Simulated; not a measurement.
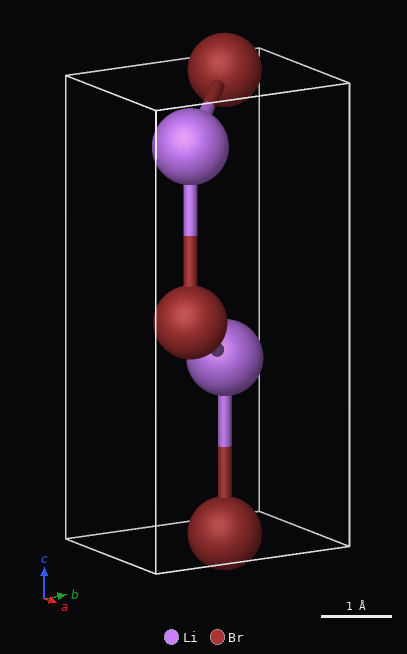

Structure drawing (ball-and-stick), viewed slightly off an axis. Atoms at the boundary of the conventional unit cell (the box) are drawn once for each face, edge or corner they touch. Cell: a = 4.16 Å, b = 4.16 Å, c = 6.70 Å, α = 90.00°, β = 90.00°, γ = 120.00°.

The cell started as a structure listed in the Materials Project. Earlier steps of the study may have refined or changed the cell and positions. It went into a calculation with the program.

Explain the picture.

Answer. The solid is LiBr. The lattice is primitive hexagonal and the space group P6_3mc (No. 186). The prototype is wurtzite. There are 4 atoms in the cell: 2 Li, 2 Br. Li bonds to four Br in a tetrahedral arrangement at about 2.5 Å. The Br atoms are each bonded to four Li in a tetrahedral arrangement at about 2.5 Å. The bonds build a three-dimensional framework.

Computational set-up: unnamed code, DFT r2SCAN, scalar-relativistic, plane waves, PAW, cutoff 500 eV, 6×6×4 k-mesh, Gaussian smearing of 0.02 eV, no spin polarisation.

Does it come out as a metal, or with a gap?

Answer. An insulator at this level, with a gap of 5.64 eV, direct.

State the Bader charges by element.

Answer. Li +0.90 e; Br -0.90 e.

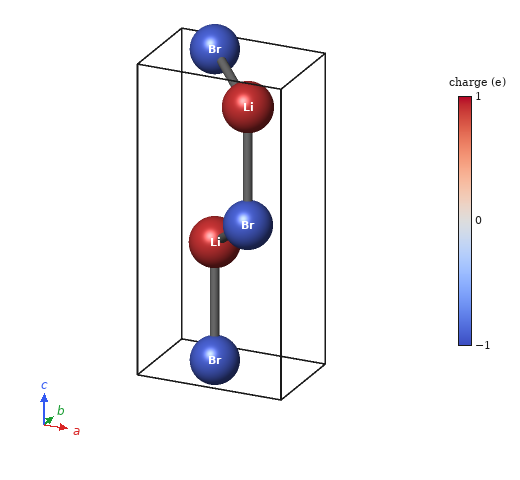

The atoms coloured by those charges. The run's cell of 4 atoms is drawn.

Has the structure come to rest?

Answer. Yes. All forces vanish to within 0.01 eV/Å. The pressure is 0.0 GPa, close to zero.

Timing: the r2SCAN single point behind this (4 atoms in its input) took 61 s on one thread of Arm Neoverse V2. The command was `dft run input.yaml --threads 1 --pin off --max-ram 2560MiB --backend cpu --events-out ev --progress --plain --runs-dir out`. The host was shared with other jobs. The program was a development build.
